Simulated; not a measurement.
# Run report: In₆CoN₆, geometry relaxation (part 1 of 6)

- system: In₆CoN₆ (slab, 13 atoms in the cell)
- method: DFT r2SCAN, scalar-relativistic, plane waves, PAW, spin-polarised

The structure derives from an entry of the Crystallography Open Database. The input holds or restrains some coordinates. It belongs to a series of runs on one base structure; here: Co put at a hollow In-N-N site. Figures and captions count atoms from 1; the log counts them from 0 in places.

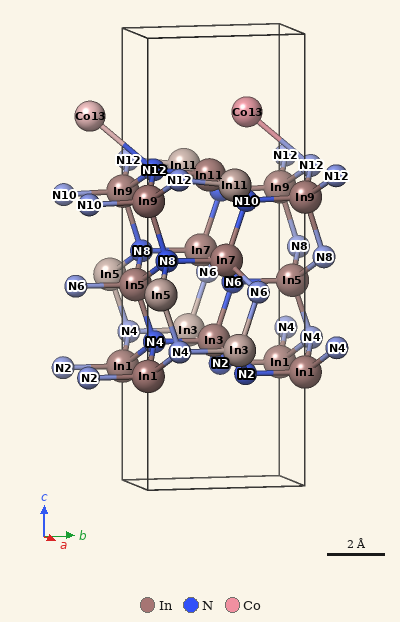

**Figure 1.** The input geometry (ball-and-stick view of the cell of the calculation, with the vacuum cut short, seen slightly off an axis; neighbours outside the cell are drawn fainter; atoms are numbered from 1 in the order of the input).

The input:
```yaml
crystal:
  lattice:
    - [3.5471207748, 0.0, 0.0]
    - [0.0, 5.722755516, 0.0]
    - [0.0, 0.0, 26.1677589697]
  atoms:
    - { symbol: In, position: [0.0, 0.0021670137, 0.3248272048] }
    - { symbol: "N", position: [0.0, 0.6228329863, 0.3248272048] }
    - { symbol: In, position: [0.5, 0.5021670137, 0.3639580133] }
    - { symbol: "N", position: [0.5, 0.1228329863, 0.3639580133] }
    - { symbol: In, position: [0.5, 0.0021670137, 0.4422196304] }
    - { symbol: "N", position: [0.5, 0.6228329863, 0.4422196304] }
    - { symbol: In, position: [0.0, 0.500057848, 0.4790826357] }
    - { symbol: "N", position: [0.0, 0.1218106475, 0.4802471978] }
    - { symbol: In, position: [0.0, 0.0036217598, 0.5618665732] }
    - { symbol: "N", position: [0.0, 0.6268726248, 0.5593983334] }
    - { symbol: In, position: [0.5, 0.4731487071, 0.5880143511] }
    - { symbol: "N", position: [0.5, 0.1186906041, 0.5970318388] }
    - { symbol: Co, position: [0.3333333333, 0.7395706453, 0.6696402728], spin: 3.0 }
basis:
  ecutwfc: 500
kpoints:
  mp_grid: { grid: [8, 5, 1] }
hamiltonian:
  xc: r2scan
scf:
  occupations: { method: gaussian, width: 0.05 }
output:
  forces: true
  eigenvalues: true
  populations: true
  write_density: true
  write_potential: true
  elf: true
  volumetric_format: npy
magnetization:
  spin_polarized: true
relax:
  adjacent_minimum: "off"
  f_tol: 0.03
  max_steps: 70
  constraints: [{ sites: [0, 1, 2, 3, 4, 5] }]
efield:
  axis: 3
  dipole_correction: true
  ramp_width: 0.04
```

Launched with:
```bash
dft run input.yaml --threads 4 --pin off --max-ram 12288MiB --backend cpu --events-out ev --progress --plain --runs-dir out
```

Log:
```
Engine: dft, x86_64-unknown-linux-gnu
Pseudopotentials: kind: paw
Pseudopotential: In, paw, valence charge 13, recommended cutoff 500 eV (meta_gga), In.paw
Pseudopotential: N, paw, valence charge 5, recommended cutoff 500 eV (meta_gga), N.paw
Pseudopotential: Co, paw, valence charge 17, recommended cutoff 500 eV (meta_gga), Co.paw
Functional definition: r2SCAN
  parameter k0 = 0.174
  parameter k1 = 0.065
  parameter a1 = 4.9479
  exchange = r2scan_x(k0 = k0, k1 = k1, a1 = a1)
  correlation = r2scan_c
Crystal: 13 atoms, lattice volume = 531.187 Å³
Basis set: ecut = 500 eV, 13555 PW (Γ), exchange–correlation on 108×180×768 points (64 copies of the dense FFT grid, shifted against one another)
Bands: 77, of which v1, the nominal top of the filled ones, is band 63 counted from 1 (62 counted from 0)
Symmetry: 1 space group operations
k-points: 21 of 40 (time reversal used)
Non-local potential: In, projectors of the file, l = 0: 2, l = 1: 2, l = 2: 2, l = 3: 2
Non-local potential: N, projectors of the file, l = 0: 2, l = 1: 2, l = 2: 1
Non-local potential: Co, projectors of the file, l = 0: 3, l = 1: 2, l = 2: 3, l = 3: 1
PAW form: soft (Blöchl's): semilocal exchange-correlation on the pseudo side does not see the compensation charge
PAW frozen core: In, regenerated for the run's functional (the file was generated under x = pbe(κ = 0.804, μ = 0.2195149727645171), c = pbe(β = 0.06672455060314922))
PAW frozen core: N, regenerated for the run's functional (the file was generated under x = pbe(κ = 0.804, μ = 0.2195149727645171), c = pbe(β = 0.06672455060314922))
PAW frozen core: Co, regenerated for the run's functional (the file was generated under x = pbe(κ = 0.804, μ = 0.2195149727645171), c = pbe(β = 0.06672455060314922))
PAW one-centre angular grid: In, 590 points (default); XC on 289 of its mesh's 2783 points in the sphere
PAW one-centre angular grid: N, 302 points (default); XC on 160 Gauss nodes
PAW one-centre angular grid: Co, 590 points (default); XC on 160 Gauss nodes
Initial density: superposition of atomic densities (neutral atoms: chi_scale 0, normalization atom)
Starting moments: Σ|m| = 3 μB on 1 of 13 sites
Initial wavefunctions: pseudopotential atomic-orbital guess
Functional: x = r2scan, c = r2scan; τ floored in thin density (d = 2e-4 eV/Å³)
```

Cost: the r2SCAN relaxation behind this (13 atoms in its input) needed 28 min (wall time) on 4 threads of Intel Xeon 6975P-C (Granite Rapids), with a peak memory of 5.5 GiB. The host was shared, and the program was a development build.
